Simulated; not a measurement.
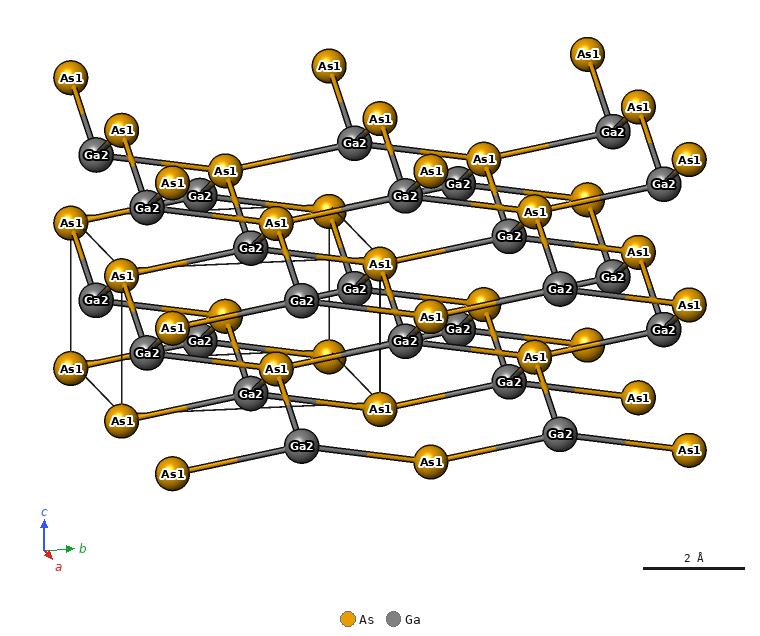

Fig. 1: The structure (ball-and-stick view of the cell 2 times as large as that of the calculation, set on its symmetry axes, repeated 2 × 2 × 2, seen slightly off an axis; atoms are numbered from 1 in the order of the input). Near neighbours in the crystal (not all of them lie inside the picture): As has 4 Ga at 2.67 to 2.69 Å; Ga has 4 As at 2.67 to 2.69 Å.

# What a change does: single-point calculation on GaAs

System: GaAs (2 atoms in the cell).
Method of run A: Kohn-Sham DFT of a periodic cell, HSE06 form with a typed share of exact exchange, built-in PAW, no spin polarisation.

The structure derives from a Materials Project entry. Text and figures count atoms from 1; the logs count them from 0 in places.

Input file, run A:
```yaml
crystal:
  lattice:
    - [-2.47805, 2.631704, 1.484833]
    - [2.47805, -2.631704, 1.484833]
    - [2.47805, 2.631704, -1.484833]
  atoms:
    - { symbol: As, position: [0.952416, 0.952416, 0.0] }
    - { symbol: Ga, position: [0.602063, 0.102063, 0.5] }
hamiltonian:
  xc: { exchange: pbe, correlation: pbe, exx: { coeff: 0.25, omega: 0.4 } }
  pseudopotentials: { kind: paw }
kpoints:
  mp_grid: { grid: [5, 5, 5] }
scf:
  occupations: { method: fermi_dirac, width: 0.05 }
output:
  forces: true
  stress: true
  eigenvalues: true
  write_density: true
  write_potential: true
  elf: true
  volumetric_format: npy
```

Command:
```bash
dft run input.yaml --threads 2 --pin off --max-ram 5632MiB --backend cpu --events-out ev --progress --plain --runs-dir out
```

Hardware: 2 threads of Intel Xeon @ 2.70GHz, 189 GiB of memory available, shared host.

Output, shortened to warnings, some set-up lines, iterations and results (run A):
```
Warning: output.stress: scf.convergence.dr2_threshold = 1e-7 eV (the SCF's general default) is looser than the 2e-10 eV advised for a printed stress (1e-10 eV for each atom of the cell: 2). What an SCF threshold leaves in a stress goes as its square root, and in the free energy as the threshold itself, and one threshold admits the most on a small cell: of the crystals measured, under no hybrid …
Warning: output.stress: scf.exx.energy_threshold = 1e-6 eV is looser than the 2e-8 eV advised for a stress under a hybrid functional (1e-8 eV for each atom of the cell: 2). Every SCF of the exchange loop can meet its threshold on dr2 while the loop round them stops early: no threshold on dr2 bounds what that leaves in the stress. Set scf.exx.energy_threshold to 2e-8 eV or tighter. The threshold …
Basis set: ecut = 420 eV, 777 PW (Γ), exchange–correlation on 54×54×54 points (8 copies of the dense FFT grid, shifted against one another)
Symmetry: 4 space group operations
k-points: 27 of 125 (time reversal used)
Initial density: superposition of atomic densities (neutral atoms: chi_scale 0, normalization atom), corrected by the library's trained network
[...]
SCF iter   1: F=—  HF=-8639.002642 eV  |F-HF|=—  |Δ(HF+E_count)|=         —  Δρ=2.05e-3  dr2=1.49e-3  ethr=1.77e-3  ⟨swp⟩=6.0  Hψ=1851  notcnv=0
SCF iter   2: F=—  HF=-8639.002579 eV  |F-HF|=—  |Δ(HF+E_count)|=   6.35e-5  Δρ=1.27e-3  dr2=5.56e-4  ethr=5.31e-6  ⟨swp⟩=3.6  Hψ=1152  notcnv=0
SCF iter   3: F=—  HF=-8639.002544 eV  |F-HF|=—  |Δ(HF+E_count)|=   3.45e-5  Δρ=4.43e-4  dr2=8.86e-5  ethr=1.99e-6  ⟨swp⟩=2.4  Hψ=892  notcnv=0
SCF iter   4: F=—  HF=-8639.002527 eV  |F-HF|=—  |Δ(HF+E_count)|=   1.76e-5  Δρ=1.32e-4  dr2=5.18e-6  ethr=1.86e-8  ⟨swp⟩=3.0  Hψ=2114  notcnv=0
SCF iter   5: F=—  HF=-8639.002527 eV  |F-HF|=—  |Δ(HF+E_count)|=   6.94e-7  Δρ=7.37e-5  dr2=1.39e-6  ethr=1.85e-8  ⟨swp⟩=3.8  Hψ=1037  notcnv=0
[... 16 lines ...]
SCF iter   4: F=—  HF=-8640.485047 eV  |F-HF|=—  |Δ(HF+E_count)|=   5.32e-7  Δρ=9.85e-6  dr2=5.72e-8  ethr=1.91e-10  ⟨swp⟩=4.0  Hψ=1406  notcnv=0
SCF iter   5: F=—  HF=-8640.485047 eV  |F-HF|=—  |Δ(HF+E_count)|=   1.90e-8  Δρ=2.18e-6  dr2=2.31e-9  ethr=1.61e-10  ⟨swp⟩=2.7  Hψ=895  notcnv=0
SCF iter   6: F=—  HF=-8640.485047 eV  |F-HF|=—  |Δ(HF+E_count)|=   3.73e-9  Δρ=1.12e-6  dr2=6.97e-10  ethr=5.89e-12  ⟨swp⟩=4.0  Hψ=1519  notcnv=0
SCF iter   7: F=-8640.485047 eV  HF=-8640.485047 eV  |F-HF|=3.27e-11  |Δ(HF+E_count)|=  2.71e-10  Δρ=4.43e-7  dr2=5.82e-11  ethr=2.06e-12  ⟨swp⟩=2.6  Hψ=894  notcnv=0
SCF 3 converged in 7 iterations: F = -8640.485047 eV  dr2 = 5.82e-11
  Residual-converged pass: ⟨swp⟩=3.0  Hψ=1164  notcnv=0  max |occ|·‖R‖ = 2.6e-7 eV (tolerance 2.7e-7 eV)  dr2=5.42e-11  dr2_onsite=1.48e-11  max |Δocc| = 3.0e-13
hybrid outer 2: dexx = +5.628e-7 eV, tail = 2.04e-8 eV, Δε = 5.28e-3 eV (about 1.53e-4 eV left of the loop's levels), ΔF = 1.46e-3 eV/Å (tail 6.08e-4)
hybrid SCF converged: 2 outer / 14 inner (+9 warm-up), last move |dexx| = 5.63e-7 eV, tail = 2.04e-8 eV
Stability not checked: this state was not tested for a lower state beside it, because the functional holds exact exchange (a hybrid, or Hartree-Fock), whose exchange loop this test does not read (fock_operator; see scf.lower_state_search)
Free energy (F): -8640.485047 eV
Frozen-core exchange: fock
Harris-Foulkes:  -8640.485047 eV  (|F-HF|=3.27e-11)
Internal energy: -8640.470743 eV  (E = F + TS)
E sigma→0 (E₀):  -8640.477895 eV
Entropy (-TS):   -0.014304 eV (-7.152 meV/atom)
Fermi energy:    10.537613 eV
--- Per-component energies (eV) ---
  E_band       = -318.927309
  E_kinetic    = 215.260557
  E_local      = -3347.495652  (includes V_loc(G=0)·N_el)
  E_nonlocal   = -246.296734
  E_hartree    = 1722.083317
  E_xc         = -123.723831
  E_vxc        = -113.286695  (∫ρ·V_xc dr)
  E_exx        = -98.820541  (= α·E_x^exact, valence–valence)
  E_paw        = -3749.279843  (= ΣΔE_a)
  E_vpaw       = -73.634895  (= ΣTr[D̂ρ^β])
  E_aug_tail   = -0.000104  (compensation charges beyond the density's cutoff)
  E_ewald      = -3011.483541
  E_core_change = -0.714372  (= ΣΔE_core)
  E_smearing   = -0.014304  (= −TS)
  E_closure    = 0.000001  (closes the sum)
  Σ components = -8640.485047   (vs F -8640.485047, Δ=0.00e0)
--- Forces (eV/Å), atoms counted from 1 ---
  atom   1  As     0.00000000    -0.00000000    -0.02400591
  atom   2  Ga     0.00000000     0.00000000     0.02397484
  max |Σ_I F_I| component: 3.11e-5 eV/Å
--- Stress (GPa, compression-positive) ---
       -4.704139       0.000000      -0.000000
        0.000000      -4.572780      -0.000000
       -0.000000      -0.000000       2.268488
  P = ⅓ Tr σ = -2.3361 GPa (-23.361 kbar)
```

Run B used a changed input.

The two runs side by side:

```tsv
quantity	run A	run B
outcome	converged	converged
free energy per atom (eV)	−4320.2425	−4320.0874
energy per atom, smearing taken to zero (eV)	−4320.2389	−4320.0842
gap on the mesh (eV)	0.00	0.00
pressure (GPa)	−2.34	−2.69
largest force (eV/Å)	0.024	0.023
SCF iterations	23	23
irreducible k-points	27	27
plane waves at Γ	777	777
wall time (shared host)	33 s	34 s
```

Which change of the input explains these differences?

The change (lines with − go, lines with + come):
```diff
-  xc: { exchange: pbe, correlation: pbe, exx: { coeff: 0.25, omega: 0.4 } }
+  xc: { exchange: pbe, correlation: pbe, exx: { coeff: 0.2, omega: 0.2 } }
```

The total energies belong to different methods, so their difference says nothing on which is more stable or more accurate. The pressure goes from −2.34 to −2.69 GPa. The number of SCF iterations is the same.

Output, shortened to warnings, some set-up lines, iterations and results (run B):
```
Warning: output.stress: scf.convergence.dr2_threshold = 1e-7 eV (the SCF's general default) is looser than the 2e-10 eV advised for a printed stress (1e-10 eV for each atom of the cell: 2). What an SCF threshold leaves in a stress goes as its square root, and in the free energy as the threshold itself, and one threshold admits the most on a small cell: of the crystals measured, under no hybrid …
Warning: output.stress: scf.exx.energy_threshold = 1e-6 eV is looser than the 2e-8 eV advised for a stress under a hybrid functional (1e-8 eV for each atom of the cell: 2). Every SCF of the exchange loop can meet its threshold on dr2 while the loop round them stops early: no threshold on dr2 bounds what that leaves in the stress. Set scf.exx.energy_threshold to 2e-8 eV or tighter. The threshold …
Basis set: ecut = 420 eV, 777 PW (Γ), exchange–correlation on 54×54×54 points (8 copies of the dense FFT grid, shifted against one another)
Symmetry: 4 space group operations
k-points: 27 of 125 (time reversal used)
Initial density: superposition of atomic densities (neutral atoms: chi_scale 0, normalization atom), corrected by the library's trained network
[...]
SCF iter   1: F=—  HF=-8639.002488 eV  |F-HF|=—  |Δ(HF+E_count)|=         —  Δρ=2.04e-3  dr2=1.45e-3  ethr=1.77e-3  ⟨swp⟩=6.0  Hψ=1850  notcnv=0
SCF iter   2: F=—  HF=-8639.002460 eV  |F-HF|=—  |Δ(HF+E_count)|=   2.81e-5  Δρ=1.27e-3  dr2=5.54e-4  ethr=5.20e-6  ⟨swp⟩=3.5  Hψ=1122  notcnv=0
SCF iter   3: F=—  HF=-8639.002433 eV  |F-HF|=—  |Δ(HF+E_count)|=   2.76e-5  Δρ=4.01e-4  dr2=7.41e-5  ethr=1.98e-6  ⟨swp⟩=2.9  Hψ=917  notcnv=0
SCF iter   4: F=—  HF=-8639.002412 eV  |F-HF|=—  |Δ(HF+E_count)|=   2.08e-5  Δρ=1.30e-4  dr2=5.05e-6  ethr=1.80e-8  ⟨swp⟩=2.9  Hψ=2157  notcnv=0
SCF iter   5: F=—  HF=-8639.002413 eV  |F-HF|=—  |Δ(HF+E_count)|=   1.09e-6  Δρ=6.52e-5  dr2=1.11e-6  ethr=1.80e-8  ⟨swp⟩=3.1  Hψ=1014  notcnv=0
[... 16 lines ...]
SCF iter   5: F=—  HF=-8640.174858 eV  |F-HF|=—  |Δ(HF+E_count)|=   1.87e-8  Δρ=3.10e-6  dr2=1.21e-8  ethr=1.16e-10  ⟨swp⟩=3.0  Hψ=1012  notcnv=0
SCF iter   6: F=—  HF=-8640.174858 eV  |F-HF|=—  |Δ(HF+E_count)|=   3.38e-8  Δρ=2.31e-6  dr2=2.95e-9  ethr=1.15e-11  ⟨swp⟩=4.0  Hψ=1470  notcnv=0
SCF iter   7: F=—  HF=-8640.174858 eV  |F-HF|=—  |Δ(HF+E_count)|=  7.59e-10  Δρ=7.46e-7  dr2=8.16e-10  ethr=7.61e-12  ⟨swp⟩=3.0  Hψ=1048  notcnv=0
SCF iter   8: F=-8640.174858 eV  HF=-8640.174858 eV  |F-HF|=1.69e-10  |Δ(HF+E_count)|=   2.65e-9  Δρ=7.36e-7  dr2=2.73e-10  ethr=1.00e-12  ⟨swp⟩=3.3  Hψ=1115  notcnv=0
SCF 3 converged in 8 iterations: F = -8640.174858 eV  dr2 = 2.73e-10
  Residual-converged pass: ⟨swp⟩=3.3  Hψ=1033  notcnv=0  max |occ|·‖R‖ = 2.6e-7 eV (tolerance 2.7e-7 eV)  dr2=2.71e-10  dr2_onsite=6.54e-11  max |Δocc| = 3.9e-13
hybrid outer 2: dexx = +1.072e-6 eV, tail = 1.27e-8 eV, Δε = 4.73e-3 eV (about 1.27e-4 eV left of the loop's levels), ΔF = 1.63e-3 eV/Å (tail 5.76e-4)
hybrid SCF converged: 2 outer / 15 inner (+8 warm-up), last move |dexx| = 1.07e-6 eV, tail = 1.27e-8 eV
Stability not checked: this state was not tested for a lower state beside it, because the functional holds exact exchange (a hybrid, or Hartree-Fock), whose exchange loop this test does not read (fock_operator; see scf.lower_state_search)
Free energy (F): -8640.174858 eV
Frozen-core exchange: fock
Harris-Foulkes:  -8640.174858 eV  (|F-HF|=1.69e-10)
Internal energy: -8640.162008 eV  (E = F + TS)
E sigma→0 (E₀):  -8640.168433 eV
Entropy (-TS):   -0.012850 eV (-6.425 meV/atom)
Fermi energy:    10.536756 eV
--- Per-component energies (eV) ---
  E_band       = -314.122552
  E_kinetic    = 215.496852
  E_local      = -3346.564881  (includes V_loc(G=0)·N_el)
  E_nonlocal   = -246.388966
  E_hartree    = 1720.962752
  E_xc         = -124.743364
  E_vxc        = -114.853666  (∫ρ·V_xc dr)
  E_exx        = -87.248808  (= α·E_x^exact, valence–valence)
  E_paw        = -3759.679980  (= ΣΔE_a)
  E_vpaw       = -89.239673  (= ΣTr[D̂ρ^β])
  E_aug_tail   = -0.000104  (compensation charges beyond the density's cutoff)
  E_ewald      = -3011.483541
  E_core_change = -0.511967  (= ΣΔE_core)
  E_smearing   = -0.012850  (= −TS)
  E_closure    = -0.000000  (closes the sum)
  Σ components = -8640.174858   (vs F -8640.174858, Δ=-1.82e-12)
--- Forces (eV/Å), atoms counted from 1 ---
  atom   1  As     0.00000000    -0.00000000    -0.02267233
  atom   2  Ga     0.00000000     0.00000000     0.02267424
  max |Σ_I F_I| component: 1.92e-6 eV/Å
--- Stress (GPa, compression-positive) ---
       -5.252299       0.000000      -0.000000
        0.000000      -5.245016      -0.000000
       -0.000000      -0.000000       2.421067
  P = ⅓ Tr σ = -2.6921 GPa (-26.921 kbar)
```

For both runs: Warnings: the exchange loop's threshold is looser than advised for the stress; the SCF threshold is looser than advised for the printed stress. The k-point mesh may be coarse for a cell of this size, so the results may not be converged.
